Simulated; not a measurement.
## C$_{64}$O: single-point calculation (part 2 of 2)

The same run, continued: C$_{64}$O (defect cell, 65 atoms in the cell); DFT PBE, scalar-relativistic, plane waves, PAW, spin-polarised; cutoff 420 eV, 2×2×2 k-mesh, Gaussian smearing of 0.05 eV, collinear spins. The structure derives from an entry of the Crystallography Open Database.

### The program's output, continued
```
--- Forces (eV/Å), atoms counted from 1 ---
  atom   1  C      0.00427043     0.00319185    -0.00177264
  atom   2  C     -0.00144209    -0.02130531     0.00249775
  atom   3  C     -0.02689734     0.00106527     0.00101551
  atom   4  C      0.01381644     0.01672843     0.00017142
  atom   5  C     -0.00948686     0.01169532     0.00110408
  atom   6  C     -0.01229152    -0.00846734     0.00174109
  atom   7  C     -0.01175565    -0.01372148    -0.00037655
  atom   8  C      0.00313200     0.01514746     0.00304175
  atom   9  C      0.02705690    -0.02007161     0.00191257
  atom  10  C      0.01174441    -0.01638005     0.00507539
  atom  11  C     -0.00129114     0.01204051    -0.00442021
  atom  12  C      0.01100873     0.00287049     0.00098202
  atom  13  C     -0.00950494    -0.00629347     0.00263707
  atom  14  C     -0.00490946    -0.00390720     0.00303116
  atom  15  C     -0.00452853     0.00992928     0.00130223
  atom  16  C     -0.00039966    -0.00280869     0.00077221
  atom  17  C     -0.00146182    -0.01405274     0.00159493
  atom  18  C      0.01304225    -0.01448601     0.00424819
  atom  19  C      0.00730177    -0.00213444    -0.00356294
  atom  20  C      0.00774442    -0.00412503     0.00112670
  atom  21  C     -0.02639537     0.02680637    -0.00141401
  atom  22  C     -0.02376040    -0.00185718     0.00074673
  atom  23  C     -0.01837829    -0.00388136    -0.00018167
  atom  24  C      0.00831039    -0.04227065     0.00468102
  atom  25  C     -0.00930056    -0.01442162    -0.00049054
  atom  26  C      0.01153403     0.00636014     0.00341227
  atom  27  C      0.00874544    -0.00057496     0.00305930
  atom  28  C     -0.00064070     0.00758427     0.00079269
  atom  29  C     -0.00558299    -0.01746813     0.00083503
  atom  30  C     -0.00275799     0.01449984     0.00080847
  atom  31  C     -0.00758236    -0.01836908     0.00079058
  atom  32  C      0.02327465    -0.00124427    -0.00126898
  atom  33  C     -0.00449959    -0.01875190    -0.00365715
  atom  34  C      0.00372171     0.01558599    -0.00244060
  atom  35  C      0.02044064     0.00812700    -0.00428550
  atom  36  C     -0.01498322     0.02668523    -0.00462303
  atom  37  C      0.02465042     0.00545510     0.00286461
  atom  38  C     -0.00486026    -0.02023421     0.00050483
  atom  39  C      0.00345098     0.00712091    -0.00359636
  atom  40  C      0.00025732    -0.00083916     0.00022519
  atom  41  C     -0.02089439     0.01465678    -0.00732089
  atom  42  C     -0.01268104     0.02186723     0.00634355
  atom  43  C      0.00267071     0.02912694    -0.01490778
  atom  44  C     -0.00309978     0.03912934    -0.00918111
  atom  45  C      0.02194283    -0.00104751    -0.00071131
  atom  46  C      0.00553482    -0.00640317     0.00098169
  atom  47  C      0.00421516    -0.00850235    -0.00334026
  atom  48  C     -0.00824314    -0.01604500     0.00161746
  atom  49  C     -0.00117391     0.00633575     0.00036815
  atom  50  C     -0.00698645     0.00429519     0.00181264
  atom  51  C     -0.01079655     0.00861863     0.00371548
  atom  52  C     -0.01814811     0.00127734     0.00156121
  atom  53  C      0.00677250     0.01538219    -0.00710593
  atom  54  C      0.01053443    -0.01898045     0.00285817
  atom  55  C     -0.00468620     0.03947000    -0.00470992
  atom  56  C      0.00599657    -0.03136205    -0.00516422
  atom  57  C     -0.00233620     0.02473742     0.00095471
  atom  58  C     -0.00497003     0.00511610    -0.00388207
  atom  59  C      0.02469831    -0.01367807     0.00762912
  atom  60  C     -0.01348281    -0.01249191    -0.00191989
  atom  61  C     -0.00000563     0.00592995    -0.00350190
  atom  62  C      0.00142533    -0.02720067     0.00076350
  atom  63  C      0.01968667     0.02195773     0.00280731
  atom  64  C      0.00832132    -0.02095975     0.00325525
  atom  65  O     -0.00508630    -0.00445859     0.00819947
  max |Σ_I F_I| component: 7.05e-6 eV/Å
--- Band table (eV; the first three rows and the last of 16) ---
  k-point 0 ↑: bands = ["-16.5658", "-12.4278", "-12.1412", "-11.0661", "-11.0469", "-11.0241", "-10.9813", "-10.9525", "-10.8467", "-10.8258", "-10.7923", "-10.7835", "-10.7622", "-10.7576", "-10.0064", "-8.2751", "-8.2181", "-8.2159", "-8.1524", "-8.1407", "-7.9988", "-7.9673", "-7.9553", "-7.9454", "-7.9173", "-7.9168", "-7.6139", "-7.2265", "-7.1671", "-7.0182", "-7.0077", "-6.9944", "-6.6360", "-6.2256", "-6.1624", "-6.0286", "-6.0028", "-5.9919", "-5.8213", "-3.6627", "-3.4358", "-3.4275", "-3.4120", "-3.3976", "-3.3948", "-3.2625", "-3.2520", "-3.2460", "-3.2393", "-3.2367", "-3.2273", "-2.1230", "-2.0914", "-1.8883", "-1.8791", "-1.8705", "-1.7909", "-1.7120", "-1.7085", "-1.7057", "-1.7022", "-1.6918", "-1.6891", "-1.2455", "-0.8590", "-0.7409", "-0.3808", "-0.3379", "-0.3125", "-0.2240", "-0.1505", "-0.1433", "-0.1323", "-0.1311", "-0.1274", "-0.1266", "0.3420", "0.4573", "0.4576", "0.6023", "0.6700", "0.7037", "0.7724", "0.7791", "0.8527", "0.8558", "0.8658", "0.9066", "1.0601", "1.2237", "1.5341", "1.6723", "1.8136", "1.8572", "1.9487", "2.0510", "2.0760", "2.0951", "2.1083", "2.1304", "2.1468", "2.2294", "2.2385", "2.2407", "2.2443", "2.2476", "2.2540", "2.2655", "3.5241", "3.5531", "3.8575", "3.8578", "3.9210", "4.1679", "4.1777", "4.2100", "4.2710", "4.2769", "4.4484", "4.6281", "4.7609", "4.7855", "4.9517", "4.9750", "4.9865", "5.0262", "5.1385", "5.1839", "5.2336", "5.2652", "5.8391", "8.1266", "8.9002", "8.9653", "8.9892", "9.1162", "9.1297", "9.6415", "9.7215", "9.7563", "9.8649", "9.9735", "10.0790", "10.1160", "10.2848", "10.3151", "10.3939", "10.4779", "11.0893", "11.6975", "12.9978", "13.8872", "14.0066", "14.0293"]
  k-point 1 ↑: bands = ["-16.5657", "-12.1455", "-12.0092", "-11.8327", "-11.7530", "-11.3731", "-11.2178", "-11.1727", "-10.9623", "-9.9769", "-9.9409", "-9.9164", "-9.7554", "-9.7289", "-9.6860", "-9.6712", "-9.4702", "-9.1862", "-9.0383", "-9.0115", "-8.7541", "-7.9359", "-7.8198", "-7.8007", "-7.6692", "-7.6500", "-7.6101", "-7.6062", "-7.3006", "-6.2379", "-6.0702", "-6.0578", "-5.8920", "-5.4389", "-5.3293", "-5.1964", "-5.1861", "-5.0263", "-4.9235", "-4.8915", "-4.8066", "-4.7580", "-4.7333", "-4.7184", "-4.6713", "-3.6595", "-3.5915", "-3.4369", "-3.4252", "-2.7578", "-2.7286", "-2.4904", "-2.4787", "-2.1184", "-2.0373", "-1.9348", "-1.8713", "-1.7361", "-1.7318", "-1.7167", "-1.7141", "-0.9477", "-0.7640", "-0.5818", "-0.5374", "-0.4082", "-0.2705", "-0.1733", "-0.1602", "-0.1546", "-0.1448", "0.0203", "0.0490", "0.3208", "0.4534", "0.4557", "0.5162", "0.5871", "0.6131", "0.6146", "0.6187", "0.6571", "0.7615", "0.9320", "0.9855", "1.0302", "1.0758", "1.0805", "1.0886", "1.1323", "1.2190", "1.2215", "1.3272", "1.4073", "1.6915", "1.8610", "1.9476", "2.0070", "2.1324", "2.1423", "2.2023", "2.3887", "2.5668", "2.7824", "2.8520", "2.8652", "2.8985", "2.9508", "2.9633", "3.1152", "3.1887", "3.3719", "3.4107", "3.4580", "3.5413", "3.5669", "3.5752", "3.6936", "4.1300", "4.2362", "4.2876", "4.6014", "4.6532", "4.9477", "5.0370", "5.2156", "5.5627", "5.6773", "5.9763", "6.3759", "6.4752", "7.9116", "8.2729", "8.4006", "8.6094", "8.7048", "9.2115", "9.2830", "9.4984", "9.5900", "9.7859", "9.9050", "10.0839", "10.7644", "11.0003", "11.1835", "11.4642", "11.8096", "12.1579", "12.2039", "12.2150", "12.4514", "12.4685", "12.5281"]
  k-point 2 ↑: bands = ["-16.5657", "-12.1451", "-12.0096", "-11.8324", "-11.7535", "-11.3736", "-11.2173", "-11.1731", "-10.9613", "-9.9769", "-9.9409", "-9.9170", "-9.7552", "-9.7292", "-9.6858", "-9.6716", "-9.4703", "-9.1863", "-9.0385", "-9.0113", "-8.7537", "-7.9361", "-7.8194", "-7.8004", "-7.6693", "-7.6501", "-7.6098", "-7.6062", "-7.3009", "-6.2386", "-6.0711", "-6.0573", "-5.8915", "-5.4385", "-5.3289", "-5.1960", "-5.1863", "-5.0264", "-4.9236", "-4.8917", "-4.8067", "-4.7577", "-4.7332", "-4.7186", "-4.6717", "-3.6595", "-3.5911", "-3.4367", "-3.4250", "-2.7580", "-2.7289", "-2.4905", "-2.4788", "-2.1184", "-2.0363", "-1.9350", "-1.8721", "-1.7352", "-1.7322", "-1.7168", "-1.7147", "-0.9476", "-0.7638", "-0.5819", "-0.5375", "-0.4081", "-0.2703", "-0.1730", "-0.1603", "-0.1544", "-0.1448", "0.0199", "0.0487", "0.3214", "0.4532", "0.4551", "0.5165", "0.5873", "0.6126", "0.6153", "0.6187", "0.6572", "0.7618", "0.9318", "0.9856", "1.0295", "1.0746", "1.0808", "1.0890", "1.1317", "1.2187", "1.2213", "1.3275", "1.4072", "1.6920", "1.8614", "1.9477", "2.0072", "2.1321", "2.1433", "2.2024", "2.3882", "2.5671", "2.7823", "2.8522", "2.8652", "2.8989", "2.9507", "2.9631", "3.1149", "3.1891", "3.3718", "3.4104", "3.4578", "3.5415", "3.5668", "3.5747", "3.6934", "4.1302", "4.2360", "4.2877", "4.6017", "4.6533", "4.9481", "5.0365", "5.2159", "5.5625", "5.6779", "5.9770", "6.3745", "6.4742", "7.9122", "8.2735", "8.4001", "8.6102", "8.7048", "9.2118", "9.2828", "9.4983", "9.5895", "9.7857", "9.9047", "10.0837", "10.7646", "11.0007", "11.1835", "11.4642", "11.8099", "12.1574", "12.2040", "12.2152", "12.4521", "12.4683", "12.5279"]
  k-point 7 ↓: bands = ["-16.5655", "-12.3525", "-12.2299", "-11.1114", "-11.0486", "-11.0222", "-11.0145", "-11.0017", "-10.8318", "-10.7834", "-10.7696", "-10.7624", "-10.7371", "-10.7293", "-10.0109", "-8.2726", "-8.2191", "-8.1700", "-8.1282", "-8.1129", "-8.0017", "-7.9859", "-7.9698", "-7.9606", "-7.9585", "-7.9367", "-7.6190", "-7.1983", "-7.1875", "-7.0208", "-7.0123", "-7.0017", "-6.6458", "-6.2191", "-6.1587", "-6.0172", "-5.9957", "-5.9819", "-5.8304", "-3.6617", "-3.4340", "-3.4214", "-3.4081", "-3.3904", "-3.3817", "-3.2603", "-3.2525", "-3.2474", "-3.2457", "-3.2412", "-3.2402", "-2.1129", "-2.0894", "-1.8938", "-1.8790", "-1.8678", "-1.7958", "-1.7104", "-1.7094", "-1.7079", "-1.7053", "-1.6925", "-1.6888", "-0.9077", "-0.8642", "-0.5763", "-0.3802", "-0.3392", "-0.3196", "-0.2396", "-0.2211", "-0.1419", "-0.1324", "-0.1264", "-0.1229", "-0.1218", "-0.1123", "0.2364", "0.4605", "0.4663", "0.5157", "0.5944", "0.6335", "0.6979", "0.7895", "0.8527", "0.8585", "0.8613", "1.1432", "1.2669", "1.4697", "1.8233", "1.9416", "2.0515", "2.0516", "2.0819", "2.1130", "2.1304", "2.1357", "2.1930", "2.2264", "2.2329", "2.2425", "2.2471", "2.2500", "2.2545", "2.2876", "2.4378", "3.6011", "3.7360", "3.8919", "4.0944", "4.1220", "4.1782", "4.2185", "4.2683", "4.2774", "4.3006", "4.3318", "4.4513", "4.4902", "4.6143", "4.8656", "4.8739", "4.9393", "4.9631", "5.0321", "5.0489", "5.0840", "5.4597", "5.9034", "8.0475", "8.8907", "8.9361", "9.0250", "9.3695", "9.4761", "9.5266", "9.8677", "9.8918", "9.9149", "9.9925", "10.1053", "10.1212", "10.1754", "10.2418", "10.2876", "10.3581", "11.0315", "12.8890", "13.3522", "13.5146", "13.8788", "13.9235"]
--- Löwdin populations: 65 sites ---
  site symbol       q [e]    m [muB]
     0      C      3.9567    -0.0000
     1      C      3.9576    -0.0000
     2      C      3.9607    -0.0000
     3      C      3.9613    -0.0000
     4      C      3.9708    -0.0000
     5      C      3.9684    -0.0000
     6      C      3.9507    -0.0000
     7      C      3.9721    -0.0000
     8      C      3.9607    -0.0000
     9      C      3.9601    -0.0000
    10      C      3.9658    -0.0000
    11      C      3.9651    -0.0000
    12      C      3.9699    -0.0000
    13      C      3.9700    -0.0000
    14      C      3.9701    -0.0000
    15      C      3.9683    -0.0000
    16      C      3.9701    -0.0000
    17      C      3.9699    -0.0000
    18      C      3.9697    -0.0000
    19      C      3.9708    -0.0000
    20      C      3.9613    -0.0000
    21      C      3.9572    -0.0000
    22      C      3.9651    -0.0000
    23      C      3.7720    -0.0000
    24      C      3.9697    -0.0000
    25      C      3.9701    -0.0000
    26      C      3.9699    -0.0000
    27      C      3.9506    -0.0000
    28      C      3.9576    -0.0000
    29      C      3.9604    -0.0000
    30      C      3.9601    -0.0000
    31      C      3.9572    -0.0000
    32      C      3.9738     0.0000
    33      C      3.9665     0.0000
    34      C      3.9652     0.0000
    35      C      3.9692     0.0000
    36      C      3.9637     0.0000
    37      C      3.9618     0.0000
    38      C      3.9644     0.0000
    39      C      3.9679     0.0000
    40      C      3.9652     0.0000
    41      C      3.9695     0.0000
    42      C      3.7756     0.0000
    43      C      3.9790     0.0000
    44      C      3.9630     0.0000
    45      C      3.9630     0.0000
    46      C      3.9587     0.0000
    47      C      3.9618     0.0000
    48      C      3.9628     0.0000
    49      C      3.9630     0.0000
    50      C      3.9632     0.0000
    51      C      3.9636     0.0000
    52      C      3.9692     0.0000
    53      C      3.9686     0.0000
    54      C      3.9791     0.0000
    55      C      3.9794     0.0000
    56      C      3.9631     0.0000
    57      C      3.9587     0.0000
    58      C      3.9439     0.0000
    59      C      3.9644     0.0000
    60      C      3.9665     0.0000
    61      C      3.9670     0.0000
    62      C      3.9695     0.0000
    63      C      3.9686     0.0000
    64      O      6.3278    -0.0000
  spilling = 0.008754 (of n_electrons = 262.000000)
--- Band densities, each state counted as filled ---
  window                                       electrons  max residual (eV)  cut levels
  e_range: [-0.83, -0.22]            1.125000 + 1.125000             1.1e-6           0
  e_range: [0.22, 0.83]              0.750000 + 0.750000             1.1e-5           0
```

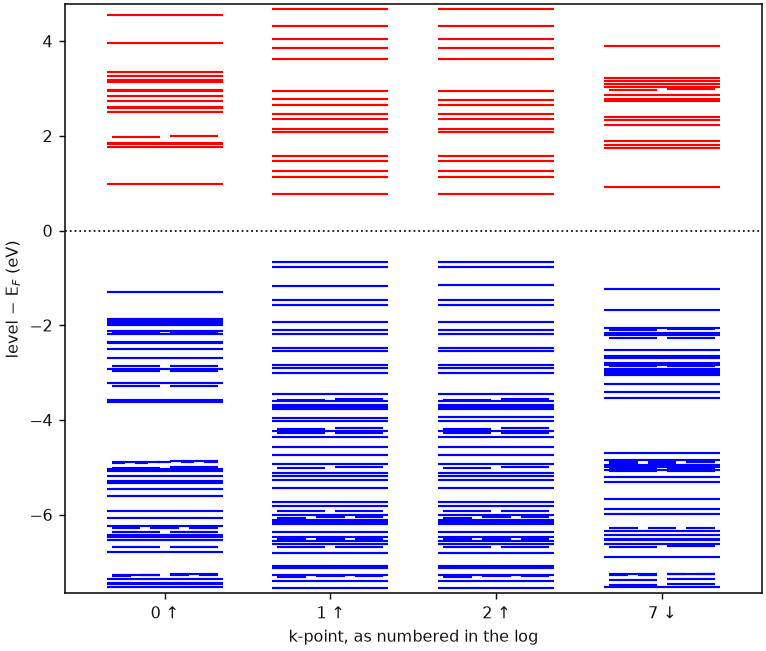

Figure 1. Kohn–Sham levels near the Fermi level (dotted) at the few k-points that the log prints; levels within 0.02 eV of each other stand side by side. Among these points the highest filled and lowest empty levels are 1.44 eV apart; the gap on the full mesh, 0.45 eV, has an edge at a point that isn't printed.

Cost: the run behind this (65 atoms in its input, 3 SCF iterations) took 13 s (wall time) on 4 threads of AMD EPYC 9R45 (Zen 5), with a peak memory of 2.9 GiB. Launch command: `dft run input.yaml --threads 4 --pin off --max-ram 10240MiB --backend cpu --events-out ev --progress --plain --runs-dir out`. The host was shared, so the time is rough. The program was a development build.
